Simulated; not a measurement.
Single-point calculation, with input and output: TiAl2 (part 1 of 2)

TiAl2 (slab, 24 atoms in the cell), computed with DFT PBE, scalar-relativistic, plane waves, PAW, no spin polarisation.

The structure derives from an entry of the Crystallography Open Database. It belongs to a series of runs on one base structure; here: (1 1 1) slab cut from the bulk. Figures and captions count atoms from 1; the log counts them from 0 in places.

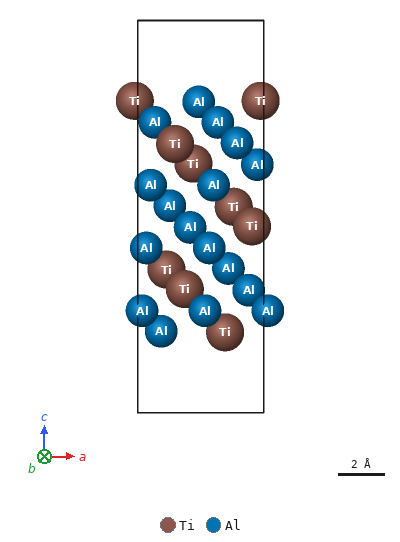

The structure (spheres-only view of the cell of the calculation, with the vacuum cut short, along the b axis). An atom can appear more than once, as a periodic image.

## Key numbers

- outcome: converged
- electrons treated: 144
- free energy: −28599.2934 eV
- work function, top face: 3.98 eV
- work function, bottom face: 3.98 eV
- Fermi energy: 2.253 eV
- gap on the k-point mesh: none (metallic)
- work function (upper face): 3.98 eV
- largest force (length of the vector): 1.145 eV/Å
- hardware: 2 threads of Arm Neoverse V2, 24 GiB of memory available, shared host
- wall time: 3.4 min (CPU time 6.8 min)
- peak memory: 2.1 GiB

## Remarks

Warnings of the run: the exchange-correlation potential is rough where the density is thin.

## Input file
```yaml
crystal:
  lattice:
    - [5.6153944727, 0.0, 0.0]
    - [-1.3775184133, 6.2347826813, 0.0]
    - [0.0, 0.0, 25.0870991952]
  atoms:
    - { symbol: Ti, position: [0.6944543994, 0.7544565211, 0.2989584384] }
    - { symbol: Al, position: [0.1865884344, 0.7223912535, 0.3007997285] }
    - { symbol: Al, position: [0.5342430817, 0.1013619859, 0.3364612124] }
    - { symbol: Al, position: [0.0342430817, 0.1013619859, 0.3364612124] }
    - { symbol: Al, position: [0.8818977291, 0.4803327184, 0.3721226963] }
    - { symbol: Ti, position: [0.374031764, 0.4482674507, 0.3739639864] }
    - { symbol: Ti, position: [0.2286974811, 0.855818507, 0.4079842968] }
    - { symbol: Al, position: [0.7208315161, 0.8237532394, 0.4098255869] }
    - { symbol: Al, position: [0.0684861634, 0.2027239718, 0.4454870708] }
    - { symbol: Al, position: [0.5684861634, 0.2027239718, 0.4454870708] }
    - { symbol: Al, position: [0.4161408108, 0.5816947043, 0.4811485547] }
    - { symbol: Ti, position: [0.9082748457, 0.5496294366, 0.4829898448] }
    - { symbol: Ti, position: [0.7629405628, 0.9571804929, 0.5170101552] }
    - { symbol: Al, position: [0.2550745978, 0.9251152253, 0.5188514453] }
    - { symbol: Al, position: [0.6027292451, 0.3040859577, 0.5545129292] }
    - { symbol: Al, position: [0.1027292451, 0.3040859577, 0.5545129292] }
    - { symbol: Al, position: [0.9503838925, 0.6830566902, 0.5901744131] }
    - { symbol: Ti, position: [0.4425179275, 0.6509914226, 0.5920157032] }
    - { symbol: Ti, position: [0.2971836445, 0.0585424788, 0.6260360136] }
    - { symbol: Al, position: [0.7893176795, 0.0264772112, 0.6278773037] }
    - { symbol: Al, position: [0.1369723269, 0.4054479436, 0.6635387876] }
    - { symbol: Al, position: [0.6369723269, 0.4054479436, 0.6635387876] }
    - { symbol: Al, position: [0.4846269742, 0.7844186761, 0.6992002715] }
    - { symbol: Ti, position: [0.9767610092, 0.7523534085, 0.7010415616] }
basis:
  ecutwfc: 420
kpoints:
  mp_grid: { grid: [7, 6, 1] }
hamiltonian:
  xc: pbe
scf:
  occupations: { method: gaussian, width: 0.1 }
output:
  forces: true
  stress: true
  eigenvalues: true
  write_density: true
  write_potential: true
  elf: true
  volumetric_format: npy
efield:
  axis: 3
  dipole_correction: true
  ramp_width: 0.04
```

Launched with:
```bash
dft run input.yaml --threads 2 --pin off --max-ram 5120MiB --backend cpu --events-out ev --progress --plain --runs-dir out
```

## Log
```
Engine: dft, aarch64-unknown-linux-gnu
Pseudopotentials: kind: paw
Pseudopotential: Ti, paw, valence charge 12, recommended cutoff 420 eV (normal), Ti.paw
Pseudopotential: Al, paw, valence charge 3, recommended cutoff 420 eV (normal), Al.paw
Functional definition: PBE
  parameter kappa = 0.804
  parameter beta = 0.06672455060314922
  exchange = pbe_x(kappa = kappa, mu = beta*pi^2/3)
  correlation = pbe_c(beta = beta)
Crystal: 24 atoms, lattice volume = 878.319 Å³
Basis set: ecut = 420 eV, 17225 PW (Γ), exchange–correlation on 80×90×360 points (8 copies of the dense FFT grid, shifted against one another)
Bands: 96, of which v1, the nominal top of the filled ones, is band 72 counted from 1 (71 counted from 0)
Symmetry: 1 space group operations
k-points: 22 of 42 (time reversal used)
Non-local potential: Ti, projectors of the file, l = 0: 3, l = 1: 2, l = 2: 3, l = 3: 1
Non-local potential: Al, projectors of the file, l = 0: 2, l = 1: 2, l = 2: 1
PAW form: soft (Blöchl's): semilocal exchange-correlation on the pseudo side does not see the compensation charge
PAW one-centre angular grid: Ti, 590 points (default); XC on 64 Gauss nodes
PAW one-centre angular grid: Al, 110 points (default); XC on 64 Gauss nodes
Initial density: superposition of atomic densities (neutral atoms: chi_scale 0, normalization atom), corrected by the library's trained network
Initial wavefunctions: pseudopotential atomic-orbital guess
Functional: x = pbe(κ = 0.804, μ = 0.2195149727645171), c = pbe(β = 0.06672455060314922)
SCF iter   1: F=—  HF=-28599.317750 eV  |F-HF|=—  |Δ(HF+E_count)|=         —  Δρ=4.70e-3  dr2=1.11e0  ethr=1.77e-3  p=0.000 e·Å  D=1.80e-12 V/Å  ΔV_dip=-0.00 eV  dr2_dipole=1.78e-6  V_vac-E_F(+/−)=3.91/3.91 eV  ⟨swp⟩=8.4  Hψ=10476  notcnv=0
efield: sawtooth ramp at fractional position 0.9800 (placed from the atoms, in the widest stretch of the axis that holds none; the zero of the levels goes with the place), width 0.0400; the density the first Hamiltonian is built on has a dipole p = 0.000 e·Å; the dipole correction subtracts the counter field D = 1.80e-12 V/Å, which shifts the + side's vacuum level by -0.00 eV against the − side's; the planar-averaged density in the ramp window peaks in size at 6.2e-6 e/Å³
preconditioner: auto → LDOS  [metal: Δε(μ)=0.012 eV  Ē_g=4.226 eV  σ=0.100 eV  W_gap=0.07  n_scr=110 (ndim 8)  ℏωp=11.2 eV  f_vac=0.468  D(μ)=18.28/eV (n_scr^D=102)  β→1.0]
SCF iter   2: F=—  HF=-28599.294355 eV  |F-HF|=—  |Δ(HF+E_count)|=   2.34e-2  Δρ=1.58e-3  dr2=3.83e-2  ethr=7.74e-4  p=0.000 e·Å  D=1.44e-5 V/Å  ΔV_dip=-0.00 eV  dr2_dipole=2.55e-6  V_vac-E_F(+/−)=4.00/4.00 eV  ⟨swp⟩=2.0  Hψ=2602  notcnv=0  defer=133
SCF iter   3: F=—  HF=-28599.293740 eV  |F-HF|=—  |Δ(HF+E_count)|=   6.15e-4  Δρ=5.08e-4  dr2=3.21e-3  ethr=2.66e-5  p=0.000 e·Å  D=6.80e-6 V/Å  ΔV_dip=-0.00 eV  dr2_dipole=8.74e-9  V_vac-E_F(+/−)=3.98/3.98 eV  ⟨swp⟩=3.0  Hψ=4188  notcnv=0  defer=133
SCF iter   4: F=—  HF=-28599.293584 eV  |F-HF|=—  |Δ(HF+E_count)|=   1.56e-4  Δρ=1.76e-4  dr2=5.73e-4  ethr=2.23e-6  p=0.000 e·Å  D=1.24e-6 V/Å  ΔV_dip=-0.00 eV  dr2_dipole=3.23e-9  V_vac-E_F(+/−)=3.98/3.98 eV  ⟨swp⟩=2.0  Hψ=3160  notcnv=0  defer=133
SCF iter   5: F=—  HF=-28599.293593 eV  |F-HF|=—  |Δ(HF+E_count)|=   9.20e-6  Δρ=4.49e-5  dr2=2.99e-5  ethr=3.98e-7  p=0.000 e·Å  D=1.64e-6 V/Å  ΔV_dip=-0.00 eV  dr2_dipole=5.33e-9  V_vac-E_F(+/−)=3.98/3.98 eV  ⟨swp⟩=2.0  Hψ=2953  notcnv=0  defer=133
SCF iter   6: F=—  HF=-28599.293373 eV  |F-HF|=—  |Δ(HF+E_count)|=   2.19e-4  Δρ=2.10e-5  dr2=8.66e-6  ethr=2.07e-8  p=0.000 e·Å  D=5.10e-7 V/Å  ΔV_dip=-0.00 eV  dr2_dipole=1.71e-9  V_vac-E_F(+/−)=3.98/3.98 eV  ⟨swp⟩=2.1  Hψ=3419  notcnv=0  defer=10
SCF iter   7: F=—  HF=-28599.293374 eV  |F-HF|=—  |Δ(HF+E_count)|=   7.48e-7  Δρ=4.72e-6  dr2=3.56e-7  ethr=6.01e-9  p=0.000 e·Å  D=2.61e-7 V/Å  ΔV_dip=-0.00 eV  dr2_dipole=2.57e-11  V_vac-E_F(+/−)=3.98/3.98 eV  ⟨swp⟩=2.2  Hψ=2295  notcnv=0  defer=10
SCF iter   8: F=-28599.293374 eV  HF=-28599.293374 eV  |F-HF|=2.06e-8  |Δ(HF+E_count)|=   1.94e-7  Δρ=1.34e-6  dr2=2.64e-8  ethr=6.94e-11  p=0.000 e·Å  D=1.22e-7 V/Å  ΔV_dip=-0.00 eV  dr2_dipole=2.19e-11  V_vac-E_F(+/−)=3.98/3.98 eV  ⟨swp⟩=23.2  Hψ=18771  notcnv=0
SCF 1 converged in 8 iterations: F = -28599.293374 eV  dr2 = 2.64e-8
  greatest PAW one-centre occupation: 0.999 electrons in one spin orbital (limit 2), on the Ti atom at site 5 (counted from 0), in its partial waves of l = 0
WARN: The output density's exchange-correlation potential varies sharply where the density is thin. Do not read a vacuum level from v_tot or v_xc, or from such a field of the output density. On a cell that repeats whose density bears no net charge and no dipole along the vacuum's axis use v_es (v_loc + v_h of the components); under efield.dipole_correction with no amplitude use v_es + v_field, which holds any external_charges[].barrier, or the levels of the report's work_function block, which leave it out; under a non-zero efield.amplitude the vacuum is tilted and has no level; on a cell that repeats and bears such a dipole with no correction it is tilted too, and efield.dipole_correction with no amplitude gives each side of its ramp a level where efield: is served; in a cell that repeats whose density bears a net charge (total_charge, or a fill off its count) it is curved and has none; of a slab under crystal.periodic whose density bears no net charge use v_es, which has a level on each side, short of where the two are joined; of another it falls or rises all the way out and has none; of a slab beside external_charges read slab_vacuum_level instead, which it has where they leave it neutral. The grid or the basis barely resolves most such structure, and the values can differ between equally converged runs; as a rule a tighter scf.convergence.dr2_threshold does not remove it. Where the density itself ripples (under the LDA too) a higher basis.ecutwfc lessens it. The files hold the spikes' plane waves up to the density's cutoff. Files: v_tot_of_output_density and the like, and their columns of v_z.tsv (output.write_potential); v_xc_of_output_density and the like, and their columns of v_comp_z.tsv (output.write_potential_components). Measured: with its Gaussian average of σ = 0.25 Å subtracted twice, the exchange-correlation potential is over 0.1 eV at 70 of the grid points where the equally averaged density (valence and model cores) is under 1e-3 e/Å³, and 0.210 eV at the most among them, at an averaged density of 4.9e-8 e/Å³. The input density's (outcome.potential() and, of a run that writes arrays, v_tot and v_xc) is over 0.1 eV, so measured, at 31 points of its own thin density, 0.134 eV at the most. See output.write_potential in the manual, Limitations
SCF converged after 8 iterations
Free energy (F): -28599.293374 eV
Harris-Foulkes:  -28599.293374 eV  (|F-HF|=2.06e-8)
Internal energy: -28599.196776 eV  (E = F + TS)
E sigma→0 (E₀):  -28599.245075 eV
Entropy (-TS):   -0.096598 eV (-4.025 meV/atom)
Fermi energy:    2.252979 eV
Dipole field:    D = -0.000003 V/Å  (p = -0.000014 e·Å, saw-weighted, corrected)
Work function:   Φ+ = 3.9779 eV   Φ− = 3.9778 eV
Levels:          The Fermi level and band energies are counted from a zero that moves with the ramp; work functions are not
--- Per-component energies (eV) ---
  E_band       = -2418.151237
  E_kinetic    = 2536.762420
  E_local      = -79598.271581  (includes V_loc(G=0)·N_el)
  E_nonlocal   = 241.218735
  E_hartree    = 38632.444916
  E_xc         = -1409.185708
  E_vxc        = -1430.085027  (∫ρ·V_xc dr)
  E_paw        = -15864.181027  (= ΣΔE_a)
  E_vpaw       = -1432.644042  (= ΣTr[D̂ρ^β])
  E_aug_tail   = 0.000946  (compensation charges beyond the density's cutoff)
  E_efield     = 0.000000  (sawtooth field / dipole correction)
  E_vefield    = 0.000000  (∫n·V_field dr)
  E_ewald      = 26862.014522
  E_smearing   = -0.096598  (= −TS)
  E_closure    = -0.000000  (closes the sum)
  Σ components = -28599.293374   (vs F -28599.293374, Δ=0.00e0)
```
